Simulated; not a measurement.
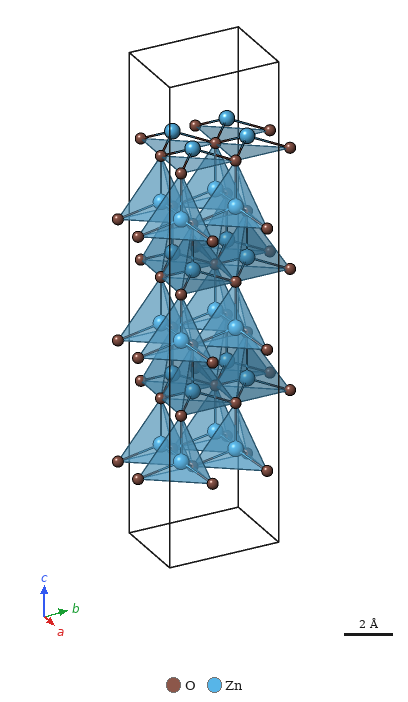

**Figure 1.** The input geometry (polyhedral view of the 2 × 2 repeat of the cell, with the vacuum cut short, seen slightly off an axis; polyhedra are completed across the faces of the cell).

**Run report: ZnO, single-point calculation (part 1 of 2)**

The run: single-point calculation of ZnO (slab, 12 atoms in the cell). Method and program: DFT r2SCAN, scalar-relativistic, plane waves, PAW, no spin polarisation.

The structure derives from an entry of the Crystallography Open Database. It belongs to a series of runs on one base structure; here: functional: r2scan. Figures and captions count atoms from 1; the log counts them from 0 in places.

What the program printed
```
Engine: dft, x86_64-unknown-linux-gnu
Pseudopotentials: kind: paw
Pseudopotential: O, paw, valence charge 6, recommended cutoff 500 eV (meta_gga), O.paw
Pseudopotential: Zn, paw, valence charge 12, recommended cutoff 500 eV (meta_gga), Zn.paw
Functional definition: r2SCAN
  parameter k0 = 0.174
  parameter k1 = 0.065
  parameter a1 = 4.9479
  exchange = r2scan_x(k0 = k0, k1 = k1, a1 = a1)
  correlation = r2scan_c
Crystal: 12 atoms, lattice volume = 259.017 Å³
Basis set: ecut = 500 eV, 6531 PW (Γ), exchange–correlation on 96×96×864 points (64 copies of the dense FFT grid, shifted against one another)
Bands: 66, of which v1, the nominal top of the filled ones, is band 54 counted from 1 (53 counted from 0)
Symmetry: 6 space group operations
Space group: P3m1 (ITA 156), of the structure as read, at distance tolerance 6.4e-5 Å
k-points: 12 of 81 (time reversal used)
Non-local potential: O, projectors of the file, l = 0: 2, l = 1: 2, l = 2: 1
Non-local potential: Zn, projectors of the file, l = 0: 2, l = 1: 2, l = 2: 3, l = 3: 1
PAW form: soft (Blöchl's): semilocal exchange-correlation on the pseudo side does not see the compensation charge
PAW frozen core: O, regenerated for the run's functional (the file was generated under x = pbe(κ = 0.804, μ = 0.2195149727645171), c = pbe(β = 0.06672455060314922))
PAW frozen core: Zn, regenerated for the run's functional (the file was generated under x = pbe(κ = 0.804, μ = 0.2195149727645171), c = pbe(β = 0.06672455060314922))
PAW one-centre angular grid: O, 302 points (default); XC on 160 Gauss nodes
PAW one-centre angular grid: Zn, 590 points (default); XC on 261 of its mesh's 2673 points in the sphere
Initial density: superposition of atomic densities (neutral atoms: chi_scale 0, normalization atom), corrected by the library's trained network
Initial wavefunctions: pseudopotential atomic-orbital guess
Functional: x = r2scan, c = r2scan; τ floored in thin density (d = 2e-4 eV/Å³)
SCF iter   1: F=—  HF=-23367.102565 eV  |F-HF|=—  |Δ(HF+E_count)|=         —  Δρ=1.91e-2  dr2=5.08e0  dr2_τ=3.24e-1  ethr=1.77e-3  p=0.187 e·Å  D=1.31e-1 V/Å  ΔV_dip=-3.75 eV  dr2_dipole=5.21e0  V_vac-E_F(+/−)=4.37/8.12 eV  ⟨swp⟩=8.2  Hψ=3844  notcnv=0  defer=38
efield: sawtooth ramp at fractional position 0.9800 (placed from the atoms, in the widest stretch of the axis that holds none; the zero of the levels goes with the place), width 0.0400; the density the first Hamiltonian is built on has a dipole p = 0.187 e·Å; the dipole correction subtracts the counter field D = 1.31e-1 V/Å, which shifts the + side's vacuum level by -3.75 eV against the − side's; the planar-averaged density in the ramp window peaks in size at 5.6e-5 e/Å³
preconditioner: auto → LDOS  [insulator: Δε(μ)=0.256 eV  Ē_g=12.924 eV  σ=0.050 eV  W_gap=0.83  n_scr=62 (ndim 8)  ℏωp=24.0 eV  f_vac=0.431  D(μ)=1.06/eV (n_scr^D=6)  ε∞_Penn≈4.4  β→1.0]
SCF iter   2: F=—  HF=-23380.768184 eV  |F-HF|=—  |Δ(HF+E_count)|=    1.37e1  Δρ=1.33e-1  dr2=1.16e3  dr2_τ=2.69e0  ethr=1.77e-3  p=0.636 e·Å  D=4.45e-1 V/Å  ΔV_dip=-12.74 eV  dr2_dipole=1.49e3  V_vac-E_F(+/−)=-2.96/9.79 eV  ⟨swp⟩=4.5  Hψ=1694  notcnv=0  defer=73  recentre
SCF iter   3: F=—  HF=-23367.149255 eV  |F-HF|=—  |Δ(HF+E_count)|=    1.36e1  Δρ=1.62e-2  dr2=4.09e0  dr2_τ=3.91e-3  ethr=1.77e-3  p=0.190 e·Å  D=1.33e-1 V/Å  ΔV_dip=-3.81 eV  dr2_dipole=4.22e0  V_vac-E_F(+/−)=4.38/8.19 eV  ⟨swp⟩=3.2  Hψ=1615  notcnv=0  defer=74
SCF iter   4: F=—  HF=-23367.055737 eV  |F-HF|=—  |Δ(HF+E_count)|=   9.35e-2  Δρ=1.02e-2  dr2=9.84e-1  dr2_τ=1.99e-3  ethr=1.77e-3  p=0.202 e·Å  D=1.41e-1 V/Å  ΔV_dip=-4.04 eV  dr2_dipole=1.02e0  V_vac-E_F(+/−)=4.34/8.39 eV  ⟨swp⟩=2.2  Hψ=958  notcnv=0  defer=63
SCF iter   5: F=—  HF=-23367.023586 eV  |F-HF|=—  |Δ(HF+E_count)|=   3.22e-2  Δρ=3.54e-3  dr2=9.09e-2  dr2_τ=8.58e-4  ethr=9.11e-4  p=0.245 e·Å  D=1.71e-1 V/Å  ΔV_dip=-4.90 eV  dr2_dipole=8.20e-2  V_vac-E_F(+/−)=3.56/8.46 eV  ⟨swp⟩=2.7  Hψ=907  notcnv=0  defer=65
SCF iter   6: F=—  HF=-23367.027045 eV  |F-HF|=—  |Δ(HF+E_count)|=   3.46e-3  Δρ=2.06e-3  dr2=8.36e-2  dr2_τ=9.09e-4  ethr=8.42e-5  p=0.271 e·Å  D=1.89e-1 V/Å  ΔV_dip=-5.42 eV  dr2_dipole=8.60e-2  V_vac-E_F(+/−)=3.06/8.48 eV  ⟨swp⟩=2.7  Hψ=1184  notcnv=0  defer=66
SCF iter   7: F=—  HF=-23367.026850 eV  |F-HF|=—  |Δ(HF+E_count)|=   1.96e-4  Δρ=1.54e-3  dr2=7.35e-2  dr2_τ=2.21e-4  ethr=7.74e-5  p=0.282 e·Å  D=1.97e-1 V/Å  ΔV_dip=-5.64 eV  dr2_dipole=9.75e-2  V_vac-E_F(+/−)=2.85/8.48 eV  ⟨swp⟩=2.4  Hψ=823  notcnv=0  defer=66
SCF iter   8: F=—  HF=-23367.024610 eV  |F-HF|=—  |Δ(HF+E_count)|=   2.24e-3  Δρ=1.46e-3  dr2=7.13e-2  dr2_τ=2.07e-4  ethr=6.81e-5  p=0.277 e·Å  D=1.93e-1 V/Å  ΔV_dip=-5.54 eV  dr2_dipole=9.30e-2  V_vac-E_F(+/−)=2.95/8.49 eV  ⟨swp⟩=2.6  Hψ=950  notcnv=0  defer=66
SCF iter   9: F=—  HF=-23367.020328 eV  |F-HF|=—  |Δ(HF+E_count)|=   4.28e-3  Δρ=1.36e-3  dr2=6.30e-2  dr2_τ=2.02e-4  ethr=6.60e-5  p=0.267 e·Å  D=1.86e-1 V/Å  ΔV_dip=-5.34 eV  dr2_dipole=8.01e-2  V_vac-E_F(+/−)=3.16/8.49 eV  ⟨swp⟩=2.0  Hψ=805  notcnv=0  defer=66
SCF iter  10: F=—  HF=-23367.018734 eV  |F-HF|=—  |Δ(HF+E_count)|=   1.59e-3  Δρ=3.84e-3  dr2=6.88e-1  dr2_τ=2.06e-3  ethr=5.83e-5  p=0.241 e·Å  D=1.68e-1 V/Å  ΔV_dip=-4.83 eV  dr2_dipole=6.94e-1  V_vac-E_F(+/−)=3.64/8.46 eV  ⟨swp⟩=2.7  Hψ=930  notcnv=0  defer=68  recentre
SCF iter  11: F=—  HF=-23367.013206 eV  |F-HF|=—  |Δ(HF+E_count)|=   5.53e-3  Δρ=9.63e-4  dr2=1.72e-2  dr2_τ=8.09e-5  ethr=5.83e-5  p=0.244 e·Å  D=1.70e-1 V/Å  ΔV_dip=-4.88 eV  dr2_dipole=2.01e-2  V_vac-E_F(+/−)=3.62/8.49 eV  ⟨swp⟩=2.0  Hψ=977  notcnv=0  defer=66
SCF iter  12: F=—  HF=-23367.013696 eV  |F-HF|=—  |Δ(HF+E_count)|=   4.91e-4  Δρ=1.33e-3  dr2=8.79e-2  dr2_τ=2.49e-4  ethr=1.59e-5  p=0.237 e·Å  D=1.65e-1 V/Å  ΔV_dip=-4.74 eV  dr2_dipole=8.80e-2  V_vac-E_F(+/−)=3.74/8.48 eV  ⟨swp⟩=1.8  Hψ=780  notcnv=0  defer=66  recentre
SCF iter  13: F=—  HF=-23367.013417 eV  |F-HF|=—  |Δ(HF+E_count)|=   2.79e-4  Δρ=7.96e-4  dr2=1.48e-2  dr2_τ=6.24e-5  ethr=1.59e-5  p=0.236 e·Å  D=1.65e-1 V/Å  ΔV_dip=-4.73 eV  dr2_dipole=1.52e-2  V_vac-E_F(+/−)=3.76/8.49 eV  ⟨swp⟩=1.9  Hψ=789  notcnv=0  defer=66
SCF iter  14: F=—  HF=-23367.013308 eV  |F-HF|=—  |Δ(HF+E_count)|=   1.09e-4  Δρ=4.68e-4  dr2=7.31e-3  dr2_τ=2.02e-5  ethr=1.37e-5  p=0.233 e·Å  D=1.63e-1 V/Å  ΔV_dip=-4.67 eV  dr2_dipole=7.45e-3  V_vac-E_F(+/−)=3.81/8.48 eV  ⟨swp⟩=1.6  Hψ=820  notcnv=0  defer=66
SCF iter  15: F=—  HF=-23367.013288 eV  |F-HF|=—  |Δ(HF+E_count)|=   2.08e-5  Δρ=3.74e-4  dr2=4.28e-3  dr2_τ=6.33e-6  ethr=6.77e-6  p=0.234 e·Å  D=1.63e-1 V/Å  ΔV_dip=-4.68 eV  dr2_dipole=4.38e-3  V_vac-E_F(+/−)=3.81/8.48 eV  ⟨swp⟩=1.8  Hψ=816  notcnv=0  defer=64
SCF iter  16: F=—  HF=-23367.013298 eV  |F-HF|=—  |Δ(HF+E_count)|=   1.07e-5  Δρ=3.92e-4  dr2=5.93e-3  dr2_τ=1.23e-5  ethr=3.96e-6  p=0.233 e·Å  D=1.63e-1 V/Å  ΔV_dip=-4.67 eV  dr2_dipole=6.27e-3  V_vac-E_F(+/−)=3.81/8.48 eV  ⟨swp⟩=1.7  Hψ=747  notcnv=0  defer=64
SCF iter  17: F=—  HF=-23367.013254 eV  |F-HF|=—  |Δ(HF+E_count)|=   4.41e-5  Δρ=1.62e-4  dr2=8.36e-4  dr2_τ=1.63e-6  ethr=3.96e-6  p=0.234 e·Å  D=1.63e-1 V/Å  ΔV_dip=-4.68 eV  dr2_dipole=8.86e-4  V_vac-E_F(+/−)=3.80/8.48 eV  ⟨swp⟩=1.0  Hψ=728  notcnv=0  defer=64
SCF iter  18: F=—  HF=-23367.013254 eV  |F-HF|=—  |Δ(HF+E_count)|=   5.36e-7  Δρ=1.06e-4  dr2=4.49e-4  dr2_τ=1.27e-6  ethr=7.74e-7  p=0.234 e·Å  D=1.64e-1 V/Å  ΔV_dip=-4.69 eV  dr2_dipole=4.82e-4  V_vac-E_F(+/−)=3.79/8.48 eV  ⟨swp⟩=1.2  Hψ=776  notcnv=0  defer=64
SCF iter  19: F=—  HF=-23367.013253 eV  |F-HF|=—  |Δ(HF+E_count)|=   6.50e-7  Δρ=1.98e-5  dr2=1.02e-5  dr2_τ=3.82e-8  ethr=4.15e-7  p=0.234 e·Å  D=1.64e-1 V/Å  ΔV_dip=-4.69 eV  dr2_dipole=1.17e-5  V_vac-E_F(+/−)=3.79/8.48 eV  ⟨swp⟩=1.2  Hψ=732  notcnv=0  defer=64
SCF iter  20: F=—  HF=-23367.013383 eV  |F-HF|=—  |Δ(HF+E_count)|=   1.30e-4  Δρ=7.85e-6  dr2=8.20e-7  dr2_τ=9.43e-9  ethr=9.49e-9  p=0.234 e·Å  D=1.64e-1 V/Å  ΔV_dip=-4.69 eV  dr2_dipole=8.51e-7  V_vac-E_F(+/−)=3.79/8.48 eV  ⟨swp⟩=1.8  Hψ=985  notcnv=0  defer=64
SCF iter  21: F=-23367.013383 eV  HF=-23367.013383 eV  |F-HF|=1.03e-7  |Δ(HF+E_count)|=   4.73e-8  Δρ=3.92e-6  dr2=9.95e-8  dr2_τ=2.46e-9  ethr=9.26e-11  p=0.234 e·Å  D=1.64e-1 V/Å  ΔV_dip=-4.69 eV  dr2_dipole=6.41e-8  V_vac-E_F(+/−)=3.79/8.48 eV  ⟨swp⟩=20.0  Hψ=7965  notcnv=0
SCF 1 converged in 21 iterations: F = -23367.013383 eV  dr2 = 9.95e-8
  greatest PAW one-centre occupation: 0.988 electrons in one spin orbital (limit 2), on the Zn atom at site 1 (counted from 0), in its partial waves of l = 2
```

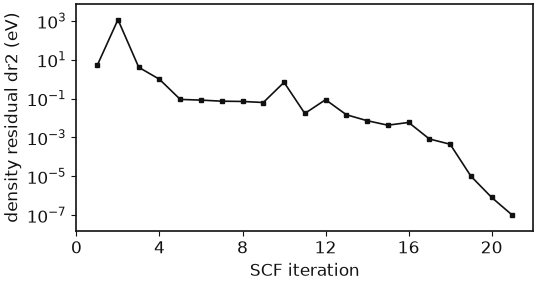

**Figure 2.** Convergence of the self-consistent field: density residual dr2 against the SCF iteration. The residual falls unevenly and jumps up by a factor of two or more 3 times on the way down.

```
WARN: The output density's exchange-correlation potential varies sharply where the density is thin. Do not read a vacuum level from v_tot or v_xc, or from such a field of the output density. On a cell that repeats whose density bears no net charge and no dipole along the vacuum's axis use v_es (v_loc + v_h of the components); under efield.dipole_correction with no amplitude use v_es + v_field, which holds any external_charges[].barrier, or the levels of the report's work_function block, which leave it out; under a non-zero efield.amplitude the vacuum is tilted and has no level; on a cell that repeats and bears such a dipole with no correction it is tilted too, and efield.dipole_correction with no amplitude gives each side of its ramp a level where efield: is served; in a cell that repeats whose density bears a net charge (total_charge, or a fill off its count) it is curved and has none; of a slab under crystal.periodic whose density bears no net charge use v_es, which has a level on each side, short of where the two are joined; of another it falls or rises all the way out and has none; of a slab beside external_charges read slab_vacuum_level instead, which it has where they leave it neutral. The grid or the basis barely resolves most such structure, and the values can differ between equally converged runs; as a rule a tighter scf.convergence.dr2_threshold does not remove it. Where the density itself ripples (under the LDA too) a higher basis.ecutwfc lessens it. The files hold the spikes' plane waves up to the density's cutoff. Files: v_tot_of_output_density and the like, and their columns of v_z.tsv (output.write_potential); v_xc_of_output_density and the like, and their columns of v_comp_z.tsv (output.write_potential_components). Measured: with its Gaussian average of σ = 0.25 Å subtracted twice, the exchange-correlation potential is over 0.1 eV at 1285 of the grid points where the equally averaged density (valence and model cores) is under 1e-3 e/Å³, and 0.411 eV at the most among them, at an averaged density of 9.4e-9 e/Å³. The input density's (outcome.potential() and, of a run that writes arrays, v_tot and v_xc) is over 0.1 eV, so measured, at 809 points of its own thin density, 0.876 eV at the most. See output.write_potential in the manual, Limitations
SCF converged after 21 iterations
Free energy (F): -23367.013383 eV
Harris-Foulkes:  -23367.013383 eV  (|F-HF|=1.03e-7)
Internal energy: -23367.007484 eV  (E = F + TS)
E sigma→0 (E₀):  -23367.010433 eV
Entropy (-TS):   -0.005899 eV (-0.492 meV/atom)
Fermi energy:    1.488396 eV
Dipole field:    D = 0.163995 V/Å  (p = 0.234746 e·Å, saw-weighted, corrected)
Work function:   Φ+ = 3.7845 eV   Φ− = 8.4858 eV
Levels:          The Fermi level and band energies are counted from a zero that moves with the ramp; work functions are not
--- Per-component energies (eV) ---
  E_band       = -536.088916
  E_kinetic    = 1833.589515
  E_local      = -129697.680410  (includes V_loc(G=0)·N_el)
  E_nonlocal   = 4021.623780
  E_hartree    = 63457.252104
  E_xc         = -1176.481925
  E_vxc        = -945.397678  (∫ρ·V_xc dr)
  E_paw        = -12081.103548  (= ΣΔE_a)
  E_vpaw       = -2718.700085  (= ΣTr[D̂ρ^β])
  E_aug_tail   = 0.005409  (compensation charges beyond the density's cutoff)
  E_vtau       = 57.871388  (kinetic-family band-sum trace: ∫τ·v_τ [+ j·A + Jᵃ·Aᵃ] dr)
  E_efield     = 0.019249  (sawtooth field / dipole correction)
  E_vefield    = -1.824809  (∫n·V_field dr)
  E_ewald      = 50277.055701
  E_core_change = -1.287358  (= ΣΔE_core)
  E_smearing   = -0.005899  (= −TS)
  E_closure    = -0.000000  (closes the sum)
  Σ components = -23367.013383   (vs F -23367.013383, Δ=0.00e0)
```

Time and hardware: the r2SCAN single point behind this (12 atoms in its input) took 45 s of wall time on one thread (processor not recorded). The command was `dft run input.yaml --threads 1 --pin off --max-ram 3072MiB --backend cpu --events-out ev --progress --plain --runs-dir out`. The program was a development build.
